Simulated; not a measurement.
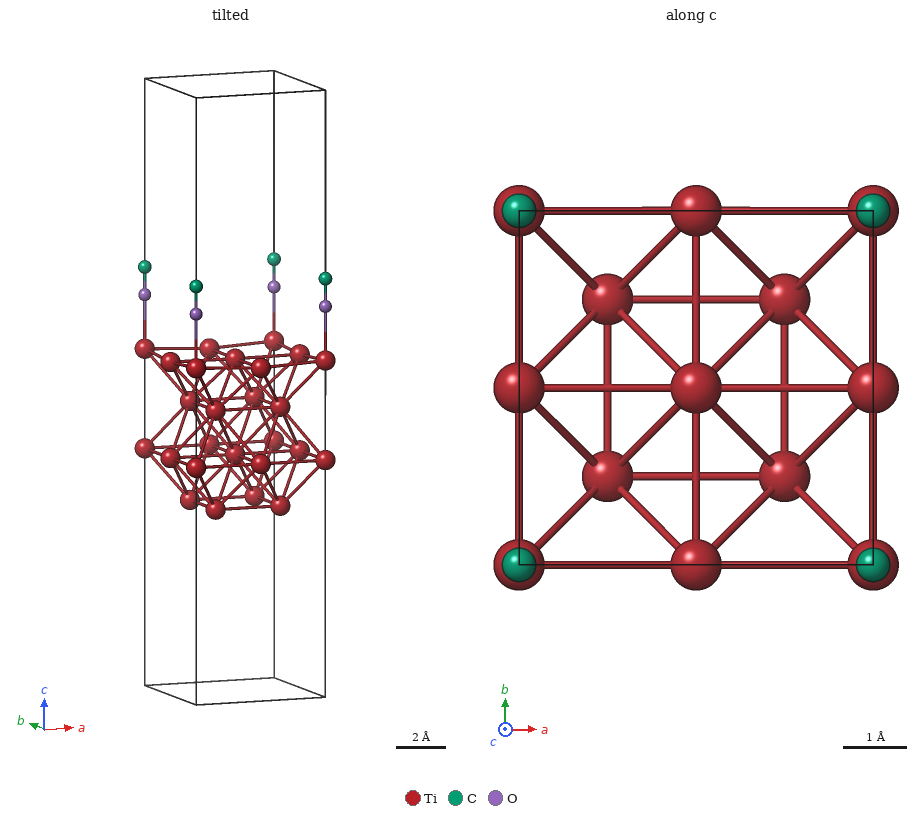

Structure drawing (ball-and-stick), viewed slightly off an axis and along the c axis. The simulation cell is outlined; an atom on or near a face, edge or corner is repeated at each equivalent position.

Describe the crystal.

It has the composition Ti16CO. Cell content 16 Ti, 1 C, 1 O; Z = 1. With all contacts inside bonding distance counted, the coordination numbers are Ti 8 to 12 (mean 10.1), C 1 and O 2.

The structure comes from a structure based on an entry of the Crystallography Open Database, from which, or from its relaxed cell, a slab was cut and an adsorbate added. The atoms were relaxed in a fixed cell with DFT PBE+D3(BJ), scalar-relativistic, plane waves, PAW, but for eight held in place.

Run time: the PBE+D3(BJ) relaxation behind this (18 atoms in its input) took 69 s (wall time) on 4 threads of Intel Xeon 6975P-C (Granite Rapids), with a peak memory of 2.1 GiB. The host was shared with other jobs. The program was a development build.
